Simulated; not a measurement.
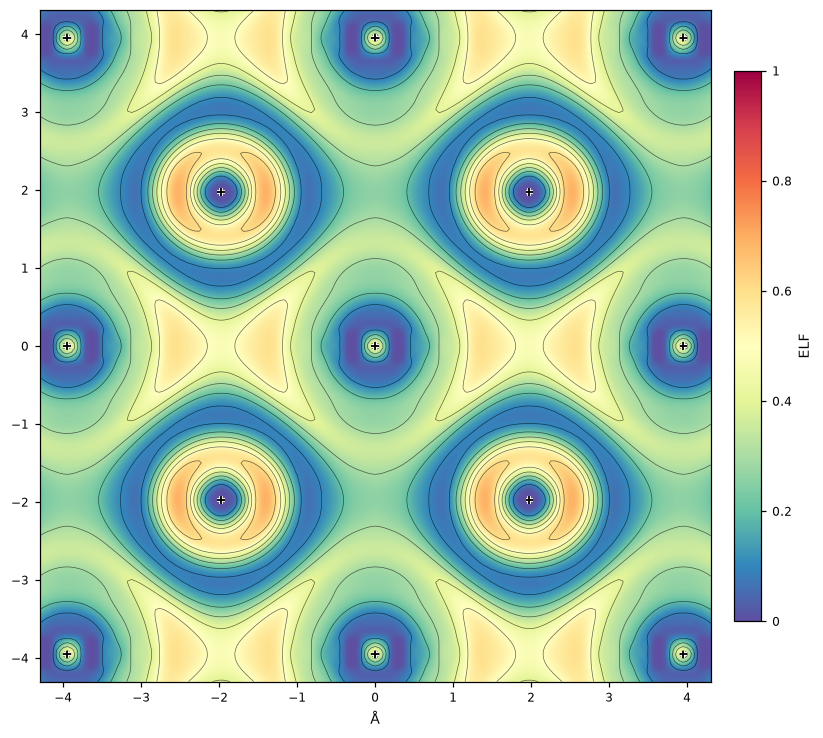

The ELF on a plane through atoms (crosses mark nuclei in the plane).

All numbers below come from Kohn-Sham DFT of a periodic cell, PBE, built-in PAW.

Candidates:
A. Li₂S, a = 5.61 Å, b = 5.61 Å, c = 5.61 Å, α = 90.00°, β = 90.00°, γ = 90.00°. Space group Fm-3m; computed pressure about 2 GPa in this cell.
B. AlRu, a = 3.01 Å, b = 3.01 Å, c = 3.01 Å, α = 90.00°, β = 90.00°, γ = 90.00°. Space group Pm-3m.
C. TiGa, a = 2.80 Å, b = 2.80 Å, c = 3.95 Å, α = 90.00°, β = 90.00°, γ = 90.00°. Space group P4/mmm; a cell that goes back to a database of computed crystals (as listed there, or changed since), not necessarily the ambient phase; computed pressure about 2 GPa in this cell.

**Which candidate gave the map?**

Candidate C: TiGa on the (11̄0) plane of the conventional cell, which holds Ga and Ti. Ti–Ga (2.80 Å): the ELF is about 0.30 at the midpoint.

Timing: 3 timed runs behind this (PBE single point; inputs of 2 to 3 atoms) needed 0.84 to 1.4 s of wall time each, on 1 to 2 threads of Arm Neoverse V1 or Intel Xeon at 2.3 GHz. The hosts were shared, and the program was a development build.
